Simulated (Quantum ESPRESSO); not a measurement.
# MgTe (P6_3mc) in Quantum ESPRESSO: convergence with wavefunction cutoff

Aim: find how far wavefunction cutoff must go before the results for MgTe settle, at PBEsol. This setting moves, with any that are tied to it; all else stays.

Program: Quantum ESPRESSO 7.5. These are calculated values, not measurements. Logs are shortened: lines on timing, memory, paths and dates and some standing lists are left out, and cuts for length are marked.

## 1. The structure

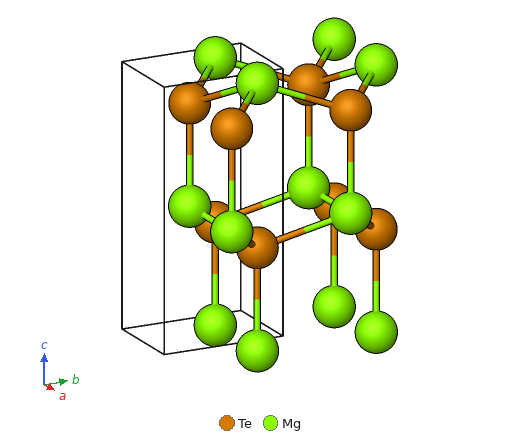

The structure, seen slightly off an axis (tellurium orange, magnesium green).

## 2. With wavefunction cutoff 36 Ry

The input, pw.in:

```
&CONTROL
  calculation = 'scf'
  prefix = 'pwscf'
  outdir = './tmp'
  pseudo_dir = './pseudo'
  tprnfor = .true.
  tstress = .true.
  disk_io = 'nowf'
/
&SYSTEM
  ibrav = 0
  nat = 4
  ntyp = 2
  ecutwfc = 36
  nbnd = 45
  occupations = 'smearing'
  smearing = 'fd'
  degauss = 0.00734986
/
&ELECTRONS
  conv_thr = 8d-10
  electron_maxstep = 120
  mixing_beta = 0.5
/
ATOMIC_SPECIES
Te   127.6000 Te.upf
Mg    24.3050 Mg.upf
CELL_PARAMETERS angstrom
   4.5200000000    0.0000000000    0.0000000000
  -2.2600000000    3.9144348251    0.0000000000
   0.0000000000    0.0000000000    7.3300000000
ATOMIC_POSITIONS crystal
Te     0.6666666667    0.3333333333    0.8850000000
Te     0.3333333333    0.6666666667    0.3850000000
Mg     0.6666666667    0.3333333333    0.5000000000
Mg     0.3333333333    0.6666666667    0.0000000000
K_POINTS automatic
5 5 3 0 0 0
```

Potentials or basis: PseudoDojo 0.4 SR PBEsol stringent.

The run is started by

```bash
> OMP_NUM_THREADS=1 pw.x -in pw.in > pw.out
```

pw.out:

```text
This program is part of the open-source Quantum ESPRESSO suite
     for quantum simulation of materials; please cite
[... 9 lines left out ...]
     --------------------
     sticks:   dense  smooth     PW     G-vecs:    dense   smooth      PW
     Sum         733     733    211                25565    25565    3995

     Using Slab Decomposition

     bravais-lattice index     =            0
     lattice parameter (alat)  =       8.5416  a.u.
     unit-cell volume          =     875.2015 (a.u.)^3
     number of atoms/cell      =            4
     number of atomic types    =            2
     number of electrons       =        68.00
     number of Kohn-Sham states=           45
     kinetic-energy cutoff     =      36.0000  Ry
     charge density cutoff     =     144.0000  Ry
     scf convergence threshold =      8.0E-10
     mixing beta               =       0.5000
     number of iterations used =            8  plain     mixing
     Exchange-correlation= PBESOL
                           (   1   4  10   8   0   0   0)

     celldm(1)=   8.541562  celldm(2)=   0.000000  celldm(3)=   0.000000
     celldm(4)=   0.000000  celldm(5)=   0.000000  celldm(6)=   0.000000

     crystal axes: (cart. coord. in units of alat)
               a(1) = (   1.000000   0.000000   0.000000 )
               a(2) = (  -0.500000   0.866025   0.000000 )
               a(3) = (   0.000000   0.000000   1.621681 )

     reciprocal axes: (cart. coord. in units 2 pi/alat)
               b(1) = (  1.000000  0.577350 -0.000000 )
               b(2) = (  0.000000  1.154701  0.000000 )
               b(3) = (  0.000000 -0.000000  0.616644 )

     PseudoPot. # 1 for Te read from file:
     Te.upf
     Pseudo is Norm-conserving + core correction, Zval = 24.0
     Generated using ONCVPSP code by D. R. Hamann
     Using radial grid of 1294 points,  6 beta functions with:
                l(1) =   0
                l(2) =   0
                l(3) =   1
                l(4) =   1
                l(5) =   2
                l(6) =   2

     PseudoPot. # 2 for Mg read from file:
     Mg.upf
     Pseudo is Norm-conserving, Zval = 10.0
     Generated using ONCVPSP code by D. R. Hamann
     Using radial grid of 1510 points,  4 beta functions with:
                l(1) =   0
                l(2) =   0
                l(3) =   1
                l(4) =   1

     atomic species   valence    mass     pseudopotential
     Te               24.00   127.60000     Te( 1.00)
     Mg               10.00    24.30500     Mg( 1.00)

     12 Sym. Ops. (no inversion) found ( 6 have fractional translation)

   Cartesian axes

     site n.     atom                  positions (alat units)
         1        Te     tau(   1) = (   0.5000000   0.2886751   1.4351881  )
         2        Te     tau(   2) = (  -0.0000000   0.5773503   0.6243473  )
         3        Mg     tau(   3) = (   0.5000000   0.2886751   0.8108407  )
         4        Mg     tau(   4) = (  -0.0000000   0.5773503   0.0000000  )

     number of k points=    10  Fermi-Dirac smearing, width (Ry)=  0.0073
                       cart. coord. in units 2pi/alat
        k(    1) = (   0.0000000   0.0000000   0.0000000), wk =   0.0266667
        k(    2) = (   0.0000000   0.0000000   0.2055480), wk =   0.0533333
        k(    3) = (   0.0000000   0.2309401   0.0000000), wk =   0.1600000
        k(    4) = (   0.0000000   0.2309401   0.2055480), wk =   0.3200000
        k(    5) = (   0.0000000   0.4618802   0.0000000), wk =   0.1600000
        k(    6) = (   0.0000000   0.4618802   0.2055480), wk =   0.3200000
        k(    7) = (   0.2000000   0.3464102   0.0000000), wk =   0.1600000
        k(    8) = (   0.2000000   0.3464102   0.2055480), wk =   0.3200000
        k(    9) = (   0.2000000   0.5773503   0.0000000), wk =   0.1600000
        k(   10) = (   0.2000000   0.5773503   0.2055480), wk =   0.3200000

     Dense  grid:    25565 G-vectors     FFT dimensions: (  36,  36,  54)

     Check: negative core charge=   -0.000142

     Initial potential from superposition of free atoms

     starting charge      67.9980, renormalised to      68.0000

     negative rho (up, down):  1.729E-04 0.000E+00
     Starting wfcs are   36 randomized atomic wfcs +    9 random wfcs

     Self-consistent Calculation

     iteration #  1     ecut=    36.00 Ry     beta= 0.50
     Davidson diagonalization with overlap
     ethr =  1.00E-02,  avg # of iterations =  7.2

     negative rho (up, down):  6.236E-06 0.000E+00

     total energy              =   -1341.38910191 Ry
     estimated scf accuracy    <       3.85714859 Ry

     iteration #  2     ecut=    36.00 Ry     beta= 0.50
     Davidson diagonalization with overlap
     ethr =  5.67E-03,  avg # of iterations =  2.0

     total energy              =   -1341.61376472 Ry
     estimated scf accuracy    <       0.34909015 Ry

     iteration #  3     ecut=    36.00 Ry     beta= 0.50
     Davidson diagonalization with overlap
     ethr =  5.13E-04,  avg # of iterations =  2.0

     total energy              =   -1341.65281343 Ry
     estimated scf accuracy    <       0.01515348 Ry

     iteration #  4     ecut=    36.00 Ry     beta= 0.50
     Davidson diagonalization with overlap
     ethr =  2.23E-05,  avg # of iterations =  4.2
[... 15 lines left out ...]
     total energy              =   -1341.65385525 Ry
     estimated scf accuracy    <       0.00000114 Ry

     iteration #  7     ecut=    36.00 Ry     beta= 0.50
     Davidson diagonalization with overlap
     ethr =  1.68E-09,  avg # of iterations =  2.0

     total energy              =   -1341.65385548 Ry
     estimated scf accuracy    <       0.00000004 Ry

     iteration #  8     ecut=    36.00 Ry     beta= 0.50
     Davidson diagonalization with overlap
     ethr =  6.38E-11,  avg # of iterations =  2.0

     End of self-consistent calculation

          k = 0.0000 0.0000 0.0000 (  3177 PWs)   bands (ev):

  -164.2483-164.2301-112.0967-112.0260-112.0260-112.0226-111.9288-111.9288
   -75.6102 -75.6061 -36.7597 -36.6323 -36.6274 -36.6274 -36.4616 -36.4616
   -27.2915 -27.2828 -27.2828 -27.2620 -27.2613 -27.2613 -27.2521 -27.2521
   -26.9153 -26.9153  -5.1797  -4.5458   2.0755   4.8355   4.8355   5.2560
     5.2560   5.4138   7.6894   8.3272  11.3920  11.3920  11.8208  12.3240
    12.3241  13.2268  13.2268  13.6830  13.7282

          k = 0.0000 0.0000 0.2055 (  3212 PWs)   bands (ev):

  -164.2670-164.2636-112.1125-112.1055-112.1055-112.0792-112.0792-112.0688
   -75.6172 -75.6168 -36.7799 -36.7574 -36.7574 -36.7109 -36.7109 -36.7093
   -27.6535 -27.6535 -27.5541 -27.5541 -27.4228 -27.4168 -27.3218 -27.3218
   -27.2251 -27.2251  -5.0463  -4.7332   2.6718   4.1468   4.9155   4.9155
     5.1266   5.1266   8.6115   8.6923  11.2911  11.4162  11.4162  11.8412
    11.8412  12.4235  14.0039  14.0964  14.0965
[... 57 lines left out ...]
  -164.2647-164.2418-112.1166-112.1121-112.0835-112.0372-112.0278-112.0011
   -75.6181 -75.6103 -36.7710 -36.7666 -36.7309 -36.6380 -36.6347 -36.5733
   -27.6805 -27.6129 -27.4520 -27.3794 -27.3683 -27.2814 -27.2355 -27.2189
   -27.2049 -27.0256  -4.4875  -4.3496   2.3286   2.6413   3.3289   3.7274
     4.2073   4.3030   9.5141  10.0900  10.5107  11.6238  12.0110  12.5226
    13.2815  13.8306  13.8941  15.1474  15.2766

          k = 0.2000 0.5774 0.2055 (  3193 PWs)   bands (ev):

  -164.2582-164.2476-112.1174-112.0987-112.0869-112.0591-112.0494-111.9733
   -75.6162 -75.6124 -36.7809 -36.7506 -36.7220 -36.6714 -36.6652 -36.5306
   -27.5867 -27.5600 -27.4543 -27.4214 -27.4091 -27.3825 -27.2593 -27.1848
   -27.1595 -27.0511  -4.4495  -4.3811   2.1505   2.2965   3.4816   3.9222
     4.3870   4.7444   9.2868   9.9313  10.5001  10.5819  11.4643  12.5627
    13.5607  13.8782  14.6158  14.8418  15.1918

     the Fermi energy is     6.6104 ev

!    total energy              =   -1341.65385549 Ry
     estimated scf accuracy    <          7.2E-10 Ry
     smearing contrib. (-TS)   =      -0.00000011 Ry
     internal energy E=F+TS    =   -1341.65385538 Ry

     The total energy is F=E-TS. E is the sum of the following terms:
     one-electron contribution =   -1095.21195046 Ry
     hartree contribution      =     503.77892327 Ry
     xc contribution           =    -172.75720515 Ry
     ewald contribution        =    -577.46362303 Ry

     convergence has been achieved in   8 iterations

     Forces acting on atoms (cartesian axes, Ry/au):

     atom    1 type  1   force =     0.00000000    0.00000000   -0.00900971
     atom    2 type  1   force =     0.00000000    0.00000000   -0.00900971
     atom    3 type  2   force =     0.00000000    0.00000000    0.00900971
     atom    4 type  2   force =     0.00000000    0.00000000    0.00900971

     Total force =     0.018019     Total SCF correction =     0.000033

     Computing stress (Cartesian axis) and pressure

          total   stress  (Ry/bohr**3)                   (kbar)     P=    -8360.10
  -0.05682642   0.00000000   0.00000000        -8359.46        0.00        0.00
   0.00000000  -0.05682642   0.00000000            0.00    -8359.46        0.00
   0.00000000   0.00000000  -0.05683963            0.00        0.00    -8361.40

=------------------------------------------------------------------------------=
   JOB DONE.
=------------------------------------------------------------------------------=
```

Run time: 16 s. Hardware: 1 thread of Arm Neoverse V2, shared host; peak memory 0.08 GiB.

Results:

- Free energy: -18254.1306 eV
- Pressure: -836.0 GPa
- Largest force: 0.232 eV/Å
- Band gap on the k mesh: 2.28 eV, direct

## 3. With wavefunction cutoff 45 Ry

pw.in: that of step 2 with these lines changed.

```diff
@@ -13,3 +13,3 @@
   ntyp = 2
-  ecutwfc = 36
+  ecutwfc = 45
   nbnd = 45
```

Potentials or basis: PseudoDojo 0.4 SR PBEsol stringent.

The run is started by

```bash
> OMP_NUM_THREADS=1 pw.x -in pw.in > pw.out
```

Run time: 21 s. Hardware: 1 thread of Arm Neoverse V2, shared host; peak memory 0.09 GiB.

Results:

```yaml
Free_energy: -18422.7551 eV
Pressure: -422.0 GPa
Largest_force: 0.170 eV/Å
Band_gap_on_the_k_mesh: 2.48 eV, direct
```

## 4. With wavefunction cutoff 54 Ry

pw.in: that of step 3 with these lines changed.

```diff
@@ -13,3 +13,3 @@
   ntyp = 2
-  ecutwfc = 45
+  ecutwfc = 54
   nbnd = 45
```

The run is started by

```bash
> OMP_NUM_THREADS=1 pw.x -in pw.in > pw.out
```

Wall time 32 s (1 thread of Arm Neoverse V2, shared host); peak memory 0.12 GiB.

What came out:

```
Free energy            : -18487.8828 eV
Pressure               : -184.6 GPa
Largest force          : 0.231 eV/Å
Band gap on the k mesh : 2.48 eV, direct
```

## 5. With wavefunction cutoff 63 Ry

pw.in: that of step 4 with these lines changed.

```diff
@@ -13,3 +13,3 @@
   ntyp = 2
-  ecutwfc = 54
+  ecutwfc = 63
   nbnd = 45
```

The run is started by

```bash
> OMP_NUM_THREADS=1 pw.x -in pw.in > pw.out
```

It took 39 s on 1 thread of Arm Neoverse V2, shared host; peak memory 0.14 GiB.

Results:

```
Free energy            : -18510.5125 eV
Pressure               : -67.9 GPa
Largest force          : 0.220 eV/Å
Band gap on the k mesh : 2.44 eV, direct
```

## 6. With wavefunction cutoff 72 Ry

pw.in: that of step 5 with these lines changed.

```diff
@@ -13,3 +13,3 @@
   ntyp = 2
-  ecutwfc = 63
+  ecutwfc = 72
   nbnd = 45
```

Potentials or basis: PseudoDojo 0.4 SR PBEsol stringent.

The run is started by

```bash
> OMP_NUM_THREADS=1 pw.x -in pw.in > pw.out
```

Wall time 46 s (1 thread of Arm Neoverse V2, shared host); peak memory 0.17 GiB.

The run converged. Its results:

* Free energy: -18517.3089 eV
* Pressure: -19.9 GPa
* Largest force: 0.223 eV/Å
* Band gap on the k mesh: 2.43 eV, direct

## 7. With wavefunction cutoff 81 Ry

pw.in: that of step 6 with these lines changed.

```diff
@@ -13,3 +13,3 @@
   ntyp = 2
-  ecutwfc = 72
+  ecutwfc = 81
   nbnd = 45
```

The run is started by

```bash
> OMP_NUM_THREADS=1 pw.x -in pw.in > pw.out
```

Wall time 56 s (1 thread of Arm Neoverse V2, shared host); peak memory 0.19 GiB.

It converged, with:

```yaml
Free_energy: -18518.9844 eV
Pressure: -3.9 GPa
Largest_force: 0.225 eV/Å
Band_gap_on_the_k_mesh: 2.43 eV, direct
```

## 8. With wavefunction cutoff 90 Ry

pw.in: that of step 7 with these lines changed.

```diff
@@ -13,3 +13,3 @@
   ntyp = 2
-  ecutwfc = 81
+  ecutwfc = 90
   nbnd = 45
```

The run is started by

```bash
> OMP_NUM_THREADS=1 pw.x -in pw.in > pw.out
```

Run time: 84 s. Hardware: 1 thread of Arm Neoverse V2, shared host; peak memory 0.23 GiB.

Results (log left out):

```yaml
Free_energy: -18519.3087 eV
Pressure: 0.4 GPa
Largest_force: 0.224 eV/Å
Band_gap_on_the_k_mesh: 2.43 eV, direct
```

## 9. With wavefunction cutoff 108 Ry

pw.in: that of step 8 with these lines changed.

```diff
@@ -13,3 +13,3 @@
   ntyp = 2
-  ecutwfc = 90
+  ecutwfc = 108
   nbnd = 45
```

Potentials or basis: PseudoDojo 0.4 SR PBEsol stringent.

The run is started by

```bash
> OMP_NUM_THREADS=1 pw.x -in pw.in > pw.out
```

Run time: 88 s. Hardware: 1 thread of Arm Neoverse V2, shared host; peak memory 0.29 GiB.

It converged, with:

```
Free energy            : -18519.3513 eV
Pressure               : 1.3 GPa
Largest force          : 0.224 eV/Å
Band gap on the k mesh : 2.43 eV, direct
```

## 10. With wavefunction cutoff 135 Ry

pw.in: that of step 9 with these lines changed.

```diff
@@ -13,3 +13,3 @@
   ntyp = 2
-  ecutwfc = 108
+  ecutwfc = 135
   nbnd = 45
```

The run is started by

```bash
> OMP_NUM_THREADS=1 pw.x -in pw.in > pw.out
```

Run time: 1.9 min. Hardware: 1 thread of Arm Neoverse V2, shared host; peak memory 0.4 GiB.

Results (log left out):

| Property | Result |
| --- | --- |
| Free energy | -18519.3541 eV |
| Pressure | 1.3 GPa |
| Largest force | 0.224 eV/Å |
| Band gap on the k mesh | 2.43 eV, direct |

## 11. The series at a glance

| wavefunction cutoff | energy less the tightest run, at zero smearing (meV/atom) | pressure (GPa) | largest force (eV/Å) | gap on the mesh (eV) | SCF cycles | CPU time (s) | peak memory (GiB) |
| --- | --- | --- | --- | --- | --- | --- | --- |
| 36 Ry | 66305.87 | -836.01 | 0.232 | 2.276 | 8 | 16 | 0.08 |
| 45 Ry | 24149.75 | -422.01 | 0.170 | 2.484 | 8 | 21 | 0.09 |
| 54 Ry | 7867.84 | -184.58 | 0.231 | 2.481 | 9 | 32 | 0.12 |
| 63 Ry | 2210.41 | -67.94 | 0.220 | 2.444 | 8 | 39 | 0.14 |
| 72 Ry | 511.31 | -19.93 | 0.223 | 2.430 | 8 | 46 | 0.17 |
| 81 Ry | 92.43 | -3.91 | 0.225 | 2.427 | 8 | 56 | 0.19 |
| 90 Ry | 11.35 | 0.39 | 0.224 | 2.427 | 9 | 84 | 0.23 |
| 108 Ry | 0.72 | 1.25 | 0.224 | 2.427 | 9 | 88 | 0.29 |
| 135 Ry | 0.00 | 1.25 | 0.224 | 2.427 | 9 | 110 | 0.4 |

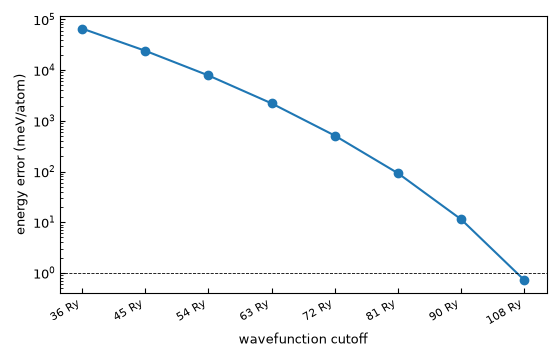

Size of the energy error against the tightest run, which is left out; errors under 0.01 meV/atom are drawn at 0.01, and the dashed line marks 1 meV/atom.

Against the tightest run, the energy stays within 1 meV/atom from 108 Ry on; the pressure stays within 0.1 GPa from 108 Ry on; the largest force stays within 0.005 eV/Å from 63 Ry on; the gap on the mesh stays within 0.01 eV from 72 Ry on. The tightest run that finished is the yardstick and may itself not be fully converged.

Caveats: spin-orbit coupling is left out, which moves the levels of the heavy elements.
